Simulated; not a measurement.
Ta4N5: geometry relaxation (part 1 of 2)

The run: geometry relaxation of Ta4N5 (I4/m, 9 atoms in the cell). Method and program: DFT LDA, scalar-relativistic, plane waves, PAW, no spin polarisation.

The structure derives from a Materials Project entry. It belongs to a series of runs on one base structure; here: cell and atoms relaxed tightly for response.

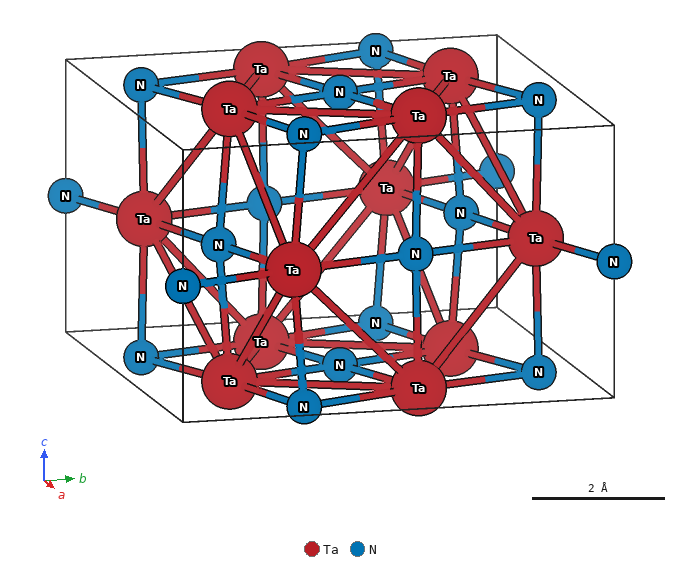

*The starting structure (ball-and-stick view of the cell 2 times as large as that of the calculation, set on its symmetry axes, seen slightly off an axis). An atom can appear more than once, as a periodic image.*

**Summary**

- outcome: converged
- space group (tolerance 0.01 Å): I4/m (87)
- electrons treated: 77
- free energy: −40611.6519 eV
- Fermi energy: 18.416 eV
- gap on the k-point mesh: none (metallic)
- pressure: 0.00 GPa
- final volume: 97.34 Å³
- largest force (length of the vector) at the end: 0.001 eV/Å
- final cell: a = 5.243 Å, b = 5.243 Å, c = 5.243 Å, α = 99.37°, β = 99.37°, γ = 132.41°
- hardware: 4 threads of Intel Xeon @ 2.50GHz (Skylake/Cascade Lake), 189 GiB of memory available, shared host
- wall time: 1.9 min (CPU time 7.1 min)
- peak memory: 0.82 GiB

**Remarks**

Results are sensitive to the k-point mesh. Spin–orbit coupling is left out, which matters for Ta. The cell holds an odd number of electrons but the run has no spin polarisation.

**Input**
```yaml
crystal:
  lattice:
    - [-3.3920999451, 3.3920999451, 2.114070948]
    - [3.3920999451, -3.3920999451, 2.114070948]
    - [3.3920999451, 3.3920999451, -2.114070948]
  atoms:
    - { symbol: Ta, position: [0.7844968745, 0.6049381891, 0.3894350635] }
    - { symbol: Ta, position: [0.3950618109, 0.7844968745, 0.1795586854] }
    - { symbol: Ta, position: [0.6049381891, 0.2155031255, 0.8204413146] }
    - { symbol: Ta, position: [0.2155031255, 0.3950618109, 0.6105649365] }
    - { symbol: "N", position: [0.5, 0.5, 0.0] }
    - { symbol: "N", position: [0.9080439332, 0.3061506382, 0.2141945714] }
    - { symbol: "N", position: [0.6938493618, 0.9080439332, 0.601893295] }
    - { symbol: "N", position: [0.3061506382, 0.0919560668, 0.398106705] }
    - { symbol: "N", position: [0.0919560668, 0.6938493618, 0.7858054286] }
basis:
  ecutwfc: 420
kpoints:
  mp_grid: { grid: [10, 10, 10] }
hamiltonian:
  xc: lda
scf:
  occupations: { method: fermi_dirac, width: 0.15 }
output:
  forces: true
  stress: true
  eigenvalues: true
relax:
  adjacent_minimum: "off"
  f_tol: 0.001
  max_steps: 60
  cell: { stress_tol: 0.01 }
```

Command:
```bash
dft run input.yaml --threads 4 --pin off --max-ram 12288MiB --backend cpu --events-out ev --progress --plain --runs-dir out
```

**The program's output**
```
band count auto-derived: 49 (N_el = 77.0; filled up to band 39; 48 by the electrons, moments and atoms)
Engine: dft, x86_64-unknown-linux-gnu
Pseudopotentials: kind: paw
Pseudopotential: Ta, paw, valence charge 13, recommended cutoff 420 eV (normal), Ta.paw
Pseudopotential: N, paw, valence charge 5, recommended cutoff 420 eV (normal), N.paw
Functional definition: SPW92
  exchange = slater_x
  correlation = pw_c
Crystal: 9 atoms, lattice volume = 97.301 Å³
Basis set: ecut = 420 eV, 1899 PW (Γ)
Bands: 49, of which v1, the nominal top of the filled ones, is band 39 counted from 1 (38 counted from 0)
Symmetry: 8 space group operations
Space group: I4/m (ITA 87), of the structure as read, at distance tolerance 4.6e-5 Å
k-points: 144 of 1000
Non-local potential: Ta, projectors of the file, l = 0: 3, l = 1: 2, l = 2: 2, l = 3: 1
Non-local potential: N, projectors of the file, l = 0: 2, l = 1: 2, l = 2: 1
PAW form: soft (Blöchl's): semilocal exchange-correlation on the pseudo side does not see the compensation charge
PAW frozen core: Ta, regenerated for the run's functional, and the local potential with it (the file was generated under x = pbe(κ = 0.804, μ = 0.2195149727645171), c = pbe(β = 0.06672455060314922))
PAW frozen core: N, regenerated for the run's functional, and the local potential with it (the file was generated under x = pbe(κ = 0.804, μ = 0.2195149727645171), c = pbe(β = 0.06672455060314922))
PAW one-centre angular grid: Ta, 590 points (default); XC on 64 Gauss nodes
PAW one-centre angular grid: N, 110 points (default); XC on 64 Gauss nodes
Initial density: superposition of atomic densities (neutral atoms: chi_scale 0, normalization atom), corrected by the library's trained network
Initial wavefunctions: pseudopotential atomic-orbital guess
Functional: x = slater, c = lda
SCF iter   1: F=—  HF=-40611.702289 eV  |F-HF|=—  |Δ(HF+E_count)|=         —  Δρ=1.46e-2  dr2=2.26e-1  ethr=1.77e-3  ⟨swp⟩=6.5  Hψ=28406  notcnv=0
preconditioner: auto → LDOS  [metal: Δε(μ)=0.020 eV  Ē_g=9.894 eV  σ=0.150 eV  W_gap=0.03  n_scr=36 (ndim 8)  ℏωp=25.3 eV  f_vac=0.016  D(μ)=1.67/eV (n_scr^D=12)  β→1.0]
SCF iter   2: F=—  HF=-40611.758168 eV  |F-HF|=—  |Δ(HF+E_count)|=   5.59e-2  Δρ=2.01e-2  dr2=4.72e-1  ethr=2.94e-4  ⟨swp⟩=2.4  Hψ=13000  notcnv=0
SCF iter   3: F=—  HF=-40611.656123 eV  |F-HF|=—  |Δ(HF+E_count)|=   1.02e-1  Δρ=4.33e-3  dr2=1.95e-2  ethr=2.94e-4  ⟨swp⟩=2.0  Hψ=11371  notcnv=0
SCF iter   4: F=—  HF=-40611.651673 eV  |F-HF|=—  |Δ(HF+E_count)|=   4.45e-3  Δρ=6.45e-4  dr2=3.42e-4  ethr=2.54e-5  ⟨swp⟩=2.0  Hψ=10567  notcnv=0
SCF iter   5: F=—  HF=-40611.651634 eV  |F-HF|=—  |Δ(HF+E_count)|=   3.96e-5  Δρ=8.15e-5  dr2=6.61e-6  ethr=4.44e-7  ⟨swp⟩=2.0  Hψ=10507  notcnv=0
SCF iter   6: F=—  HF=-40611.651631 eV  |F-HF|=—  |Δ(HF+E_count)|=   3.07e-6  Δρ=2.18e-5  dr2=3.35e-7  ethr=8.58e-9  ⟨swp⟩=2.2  Hψ=11224  notcnv=0
SCF iter   7: F=-40611.651631 eV  HF=-40611.651631 eV  |F-HF|=2.29e-8  |Δ(HF+E_count)|=   1.27e-9  Δρ=5.74e-6  dr2=3.57e-8  ethr=1.30e-10  ⟨swp⟩=8.1  Hψ=31684  notcnv=0
SCF 1 converged in 7 iterations: F = -40611.651631 eV  dr2 = 3.57e-8
  greatest PAW one-centre occupation: 1.000 electrons in one spin orbital (limit 2), on the Ta atom at site 3 (counted from 0), in its partial waves of l = 0
relax step   1: F+E_penalty+E_count = -40611.65163056 eV  Δ(F+E_penalty+E_count) = +0.000e0 eV  max|allowed force component| = 3.695e-2 eV/Å  Δτ_max = 0.0000 Å  P = +0.121 GPa  Ω = 97.301 Å³  (7 SCF iters, dr2 threshold 1.00e-7 eV, accepted)
Crystal: 9 atoms, lattice volume = 97.361 Å³
Initial density: handed on by an earlier stage of this run
Initial wavefunctions: those handed on with the density
iter 1 solved again at ethr=1.54e-7 eV; its pass at ethr=3.10e-3 eV (dr2=1.18e-4 eV) is discarded
SCF iter   1: F=—  HF=-40611.651619 eV  |F-HF|=—  |Δ(HF+E_count)|=         —  Δρ=3.22e-4  dr2=1.11e-4  ethr=1.54e-7  ⟨swp⟩=2.1  Hψ=31518  notcnv=0
preconditioner: auto → LDOS  [metal: Δε(μ)=0.033 eV  Ē_g=9.977 eV  σ=0.150 eV  W_gap=0.06  n_scr=36 (ndim 8)  ℏωp=25.2 eV  f_vac=0.015  D(μ)=1.69/eV (n_scr^D=12)  β→1.0]
SCF iter   2: F=—  HF=-40611.651648 eV  |F-HF|=—  |Δ(HF+E_count)|=   2.82e-5  Δρ=4.15e-4  dr2=2.64e-4  ethr=1.44e-7  ⟨swp⟩=2.5  Hψ=12393  notcnv=0  recentre
SCF iter   3: F=—  HF=-40611.651591 eV  |F-HF|=—  |Δ(HF+E_count)|=   5.66e-5  Δρ=1.06e-4  dr2=1.15e-5  ethr=1.44e-7  ⟨swp⟩=2.4  Hψ=11116  notcnv=0
SCF iter   4: F=-40611.651588 eV  HF=-40611.651589 eV  |F-HF|=1.50e-7  |Δ(HF+E_count)|=   2.29e-6  Δρ=1.57e-5  dr2=2.00e-7  ethr=4.62e-10  ⟨swp⟩=5.3  Hψ=34322  notcnv=0
SCF 2 converged in 4 iterations: F = -40611.651588 eV  dr2 = 2.00e-7
relax step   2: F+E_penalty+E_count = -40611.65158850 eV  Δ(F+E_penalty+E_count) = +4.207e-5 eV  max|allowed force component| = 1.240e-2 eV/Å  Δτ_max = 0.0016 Å  P = -0.062 GPa  Ω = 97.361 Å³  energy of the carried Pulay correction = -2.501e-4 eV  (4 SCF iters, dr2 threshold 3.56e-7 eV, accepted)
Crystal: 9 atoms, lattice volume = 97.342 Å³
iter 1 solved again at ethr=8.42e-9 eV; its pass at ethr=3.10e-3 eV (dr2=6.48e-6 eV) is discarded
SCF iter   1: F=—  HF=-40611.651692 eV  |F-HF|=—  |Δ(HF+E_count)|=         —  Δρ=7.97e-5  dr2=6.22e-6  ethr=8.42e-9  ⟨swp⟩=2.0  Hψ=31965  notcnv=0
preconditioner: auto → LDOS  [metal: Δε(μ)=0.033 eV  Ē_g=9.979 eV  σ=0.150 eV  W_gap=0.05  n_scr=36 (ndim 8)  ℏωp=25.2 eV  f_vac=0.015  D(μ)=1.69/eV (n_scr^D=12)  β→1.0]
SCF iter   2: F=—  HF=-40611.651694 eV  |F-HF|=—  |Δ(HF+E_count)|=   1.57e-6  Δρ=1.14e-4  dr2=1.50e-5  ethr=8.07e-9  ⟨swp⟩=3.6  Hψ=15427  notcnv=0  recentre
SCF iter   3: F=—  HF=-40611.651690 eV  |F-HF|=—  |Δ(HF+E_count)|=   3.38e-6  Δρ=1.54e-5  dr2=2.82e-7  ethr=8.07e-9  ⟨swp⟩=2.3  Hψ=10354  notcnv=0
SCF iter   4: F=-40611.651690 eV  HF=-40611.651690 eV  |F-HF|=5.32e-9  |Δ(HF+E_count)|=   4.88e-8  Δρ=2.52e-6  dr2=7.22e-9  ethr=3.20e-11  ⟨swp⟩=3.8  Hψ=29035  notcnv=0
SCF 3 converged in 4 iterations: F = -40611.651690 eV  dr2 = 7.22e-9
relax step   3: F+E_penalty+E_count = -40611.65169043 eV  Δ(F+E_penalty+E_count) = -1.019e-4 eV  max|allowed force component| = 4.146e-3 eV/Å  Δτ_max = 0.0004 Å  P = +0.002 GPa  Ω = 97.342 Å³  energy of the carried Pulay correction = -1.704e-4 eV  (4 SCF iters, dr2 threshold 2.46e-8 eV, accepted)
iter 1 solved again at ethr=5.16e-10 eV; its pass at ethr=3.10e-3 eV (dr2=3.97e-7 eV) is discarded
SCF iter   1: F=—  HF=-40611.651692 eV  |F-HF|=—  |Δ(HF+E_count)|=         —  Δρ=2.05e-5  dr2=4.06e-7  ethr=5.16e-10  ⟨swp⟩=2.3  Hψ=30550  notcnv=0
preconditioner: auto → LDOS  [metal: Δε(μ)=0.032 eV  Ē_g=9.978 eV  σ=0.150 eV  W_gap=0.05  n_scr=36 (ndim 8)  ℏωp=25.2 eV  f_vac=0.015  D(μ)=1.69/eV (n_scr^D=12)  β→1.0]
SCF iter   2: F=—  HF=-40611.651692 eV  |F-HF|=—  |Δ(HF+E_count)|=   3.93e-8  Δρ=1.34e-5  dr2=2.76e-7  ethr=5.16e-10  ⟨swp⟩=2.0  Hψ=11928  notcnv=0
SCF iter   3: F=—  HF=-40611.651692 eV  |F-HF|=—  |Δ(HF+E_count)|=   1.02e-7  Δρ=2.61e-6  dr2=7.35e-9  ethr=3.58e-10  ⟨swp⟩=2.0  Hψ=10505  notcnv=0
SCF iter   4: F=-40611.651692 eV  HF=-40611.651692 eV  |F-HF|=5.89e-10  |Δ(HF+E_count)|=   1.88e-9  Δρ=7.79e-7  dr2=6.85e-10  ethr=1.40e-12  ⟨swp⟩=5.1  Hψ=26821  notcnv=0
SCF 4 converged in 4 iterations: F = -40611.651692 eV  dr2 = 6.85e-10
relax step   4: F+E_penalty+E_count = -40611.65169211 eV  Δ(F+E_penalty+E_count) = -1.681e-6 eV  max|allowed force component| = 7.860e-4 eV/Å  Δτ_max = 0.0002 Å  P = +0.001 GPa  Ω = 97.342 Å³  energy of the carried Pulay correction = -1.706e-4 eV  (4 SCF iters, dr2 threshold 1.07e-9 eV, accepted)
Initial wavefunctions: pseudopotential atomic-orbital guess (no wavefunctions were taken with the density)
iter 1 solved again at ethr=5.20e-8 eV; its pass at ethr=3.10e-3 eV (dr2=4.00e-5 eV) is discarded
SCF iter   1: F=—  HF=-40611.651877 eV  |F-HF|=—  |Δ(HF+E_count)|=         —  Δρ=7.27e-5  dr2=1.10e-7  ethr=5.20e-8  ⟨swp⟩=4.3  Hψ=50522  notcnv=0
SCF iter   2: F=—  HF=-40611.651880 eV  |F-HF|=—  |Δ(HF+E_count)|=   3.34e-6  Δρ=2.78e-6  dr2=6.84e-9  ethr=1.42e-10  ⟨swp⟩=2.3  Hψ=12728  notcnv=0
SCF iter   3: F=—  HF=-40611.651880 eV  |F-HF|=—  |Δ(HF+E_count)|=  1.75e-10  Δρ=2.46e-6  dr2=5.68e-9  ethr=8.89e-12  ⟨swp⟩=2.0  Hψ=10475  notcnv=0
SCF iter   4: F=—  HF=-40611.651880 eV  |F-HF|=—  |Δ(HF+E_count)|=   1.25e-9  Δρ=7.58e-7  dr2=5.42e-10  ethr=7.38e-12  ⟨swp⟩=2.0  Hψ=9225  notcnv=0
SCF iter   5: F=—  HF=-40611.651880 eV  |F-HF|=—  |Δ(HF+E_count)|=  1.16e-10  Δρ=1.11e-7  dr2=1.15e-11  ethr=1.00e-12  ⟨swp⟩=2.0  Hψ=9763  notcnv=0
SCF iter   6: F=-40611.651880 eV  HF=-40611.651880 eV  |F-HF|=1.46e-11  |Δ(HF+E_count)|=  7.28e-12  Δρ=9.88e-9  dr2=6.76e-14  ethr=1.00e-12  ⟨swp⟩=7.9  Hψ=33023  notcnv=0
SCF 5 converged in 6 iterations: F = -40611.651880 eV  dr2 = 6.76e-14
relax step   5: F+E_penalty+E_count = -40611.65187993 eV  Δ(F+E_penalty+E_count) = -1.878e-4 eV  max|allowed force component| = 7.569e-4 eV/Å  Δτ_max = 0.0000 Å  P = +0.004 GPa  Ω = 97.342 Å³  stress off target by 4.81e-3 GPa  SCF on the basis re-selected at this cell (its energy is not comparable with the rows above)  (6 SCF iters)
```

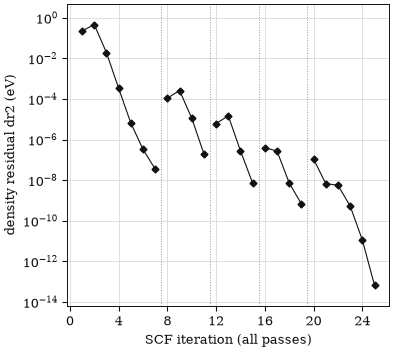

*Convergence of the self-consistent field: density residual dr2 against the SCF iteration. The dotted lines part the SCF passes of the relaxation: geometry steps, rejected trials and re-solves on a re-selected basis.*

The 5 passes take 4 to 7 iterations each, 25 in all.

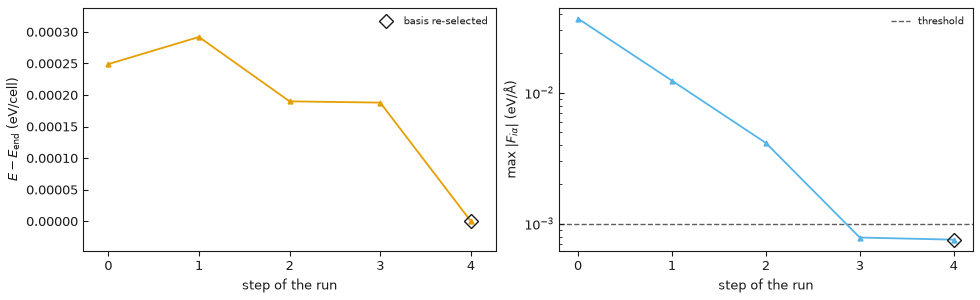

*Progress of the relaxation, step by step (the first geometry is step 0 here and step 1 in the log).*

The atoms keep their places relative to the cell (all moves are under 0.005 Å). The space group stays I4/m (No. 87). The energy falls by 0.1 meV per cell of the calculation in 3 geometry steps. The largest force component goes from 0.037 to 0.00076 eV/Å. The pressure goes from 0.12 to 0.00 GPa. A last SCF at the same geometry on a re-selected plane-wave basis shifts the energy by −0.2 meV per cell of the calculation. (Atoms are counted from 1 in the order of the input.)
